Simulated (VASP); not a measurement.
Consider MoSeS.

The calculation's input:

```
SYSTEM = MoSeS
ALGO = Normal ; EDIFF = 1E-7
ENCUT = 520 ; GGA = PE
ISIF = 2 ; ISMEAR = 0
LASPH = .True. ; LCHARG = .True.
LELF = .True. ; LREAL = .False.
LVHAR = .True. ; LWAVE = .False.
NBANDS = 35 ; NELM = 100
PREC = Accurate ; SIGMA = 0.1
```

Launched as:

```sh
cat potpaw_PBE.64/Mo_sv/POTCAR potpaw_PBE.64/Se/POTCAR potpaw_PBE.64/S/POTCAR > POTCAR
mpirun -np 1 vasp_std > vasp.out
```

Below, planes, directions and counts refer to the conventional cell (a = 3.25 Å, b = 3.25 Å, c = 22.18 Å, α = 90.00°, β = 90.00°, γ = 120.00°).

Space group P3m1; a cell that goes back to a database of computed crystals (as listed there, or changed since), not necessarily the ambient phase.

These are results of Kohn-Sham DFT of a periodic cell, PBE, VASP PAW PBE potentials, recommended (VASP 6.6.1), not measurements.

What can the converged valence pseudo-density and electron localisation function tell about the bonding?

Mo–S (2.42 Å): ρ is about 0.59 e/Å³ halfway; the ELF peaks at about 0.85 in the valence shell of S, 0.8 Å from its nucleus, and is about 0.45 at the midpoint.
Mo–Se (2.52 Å): ρ at the midpoint is about 0.54 e/Å³; the ELF is about 0.50 at the midpoint.

Does the calculation give a band gap?

It is gapped, with a Kohn–Sham gap of 1.0 eV at the computed k-points (the band edges may lie off the mesh, which would make the gap smaller).

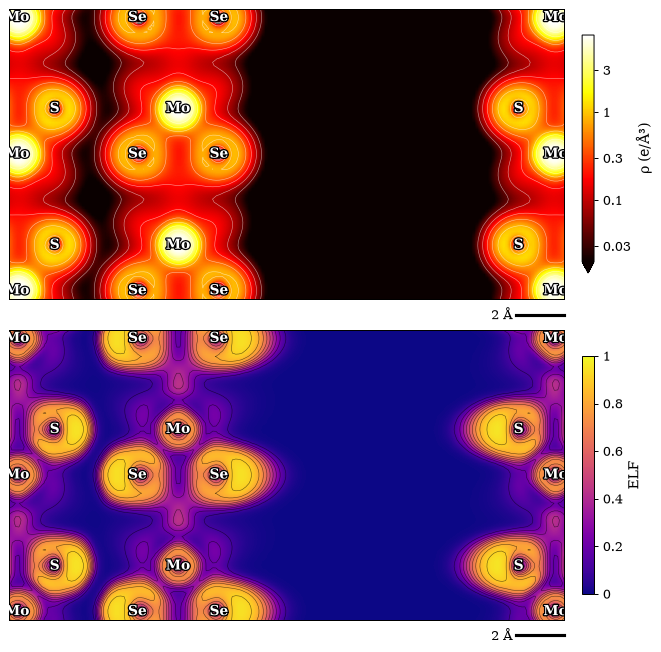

Computed valence pseudo-density and electron localisation function on the (110) plane of the conventional cell, in this order. 

Time and hardware: the PBE single point behind this (6 atoms in its input) took 2 min of wall time on one MPI rank of Intel Xeon Platinum 8488C (Sapphire Rapids). The host was shared with other jobs.
